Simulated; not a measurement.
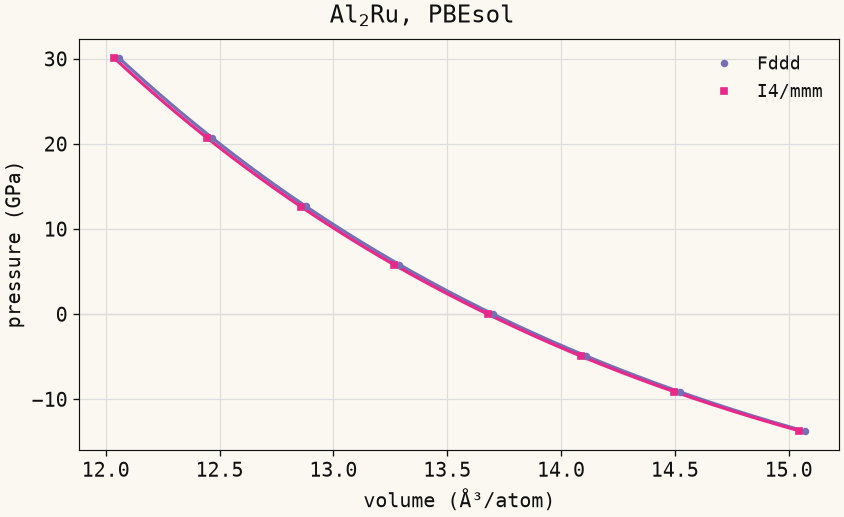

Plotted: pressure against volume, with one curve for each structure, for Al₂Ru.

Computed with an electronic-structure code: third-order Birch-Murnaghan fit to density functional energies at scaled volumes of the given relaxed cell, shape and atoms relaxed at each volume; energies count from the fitted minimum; plane waves with PAW datasets, Γ-centred k mesh. Level: PBEsol, no spin polarisation.

| setting | value |
| --- | --- |
| wave cutoff | 420 eV |
| occupations | Gaussian |

Settings that differ: Fddd: k mesh 10×10×10, smearing width 0.01 eV; I4/mmm: k mesh 18×18×18, smearing width 0.1 eV.

Q: For Fddd: read off the course of the pressure.

A: It falls from 30.14 GPa at volume 12.057 Å³/atom to −13.76 GPa at 15.071 Å³/atom, and changes sign near 13.70 Å³/atom.

Q: For I4/mmm: read off the course of the pressure.

A: It falls from 30.13 GPa at volume 12.036 Å³/atom to −13.70 GPa at 15.045 Å³/atom, and changes sign near 13.68 Å³/atom.

Keep in mind: a crossing between the sampled k points may be missed (Fddd).

Time and hardware: 16 of the runs behind this (inputs of 3 to 6 atoms) needed 28 s to 3 min of wall time each (median 60 s), on 1 to 2 threads of various AMD EPYC and Intel Xeon processors. The hosts were shared, so the times are rough. The program was a development build.
